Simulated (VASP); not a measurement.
NbRu

```cif
data_structure
_symmetry_space_group_name_H-M 'P 1'
_symmetry_Int_Tables_number 1
_cell_length_a 3.1840
_cell_length_b 3.1840
_cell_length_c 3.1840
_cell_angle_alpha 90.000
_cell_angle_beta 90.000
_cell_angle_gamma 90.000
_cell_volume 32.28
loop_
_atom_site_label
_atom_site_type_symbol
_atom_site_fract_x
_atom_site_fract_y
_atom_site_fract_z
_atom_site_occupancy
Ru1 Ru 0.50000 0.50000 0.50000 1
Nb1 Nb 0.00000 0.00000 0.00314 1
```

Space group P4mm; computed pressure about −10 GPa in this cell.

The calculation used Kohn-Sham DFT of a periodic cell, PBEsol, VASP PAW PBE potentials, recommended in VASP 6.6.1.

Predict the valence pseudo-density and electron localisation function between the atoms.

Nb–Ru (2.75 Å): ρ at the midpoint is about 0.34 e/Å³; the ELF is about 0.30 at the midpoint (no shared electron pair shows on this line).

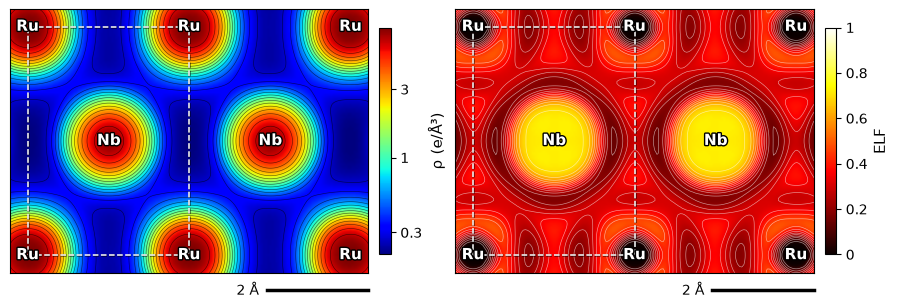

Computed valence pseudo-density and electron localisation function on the (110) plane of the standardised cell, in this order. 

Cost: the PBEsol single point behind this (2 atoms in its input) took 18 s of wall time on one MPI rank of Intel Xeon Platinum 8375C (Ice Lake). Launch command: `mpirun -np 1 vasp_std > vasp.out`. The host was shared with other jobs, which can slow a run.
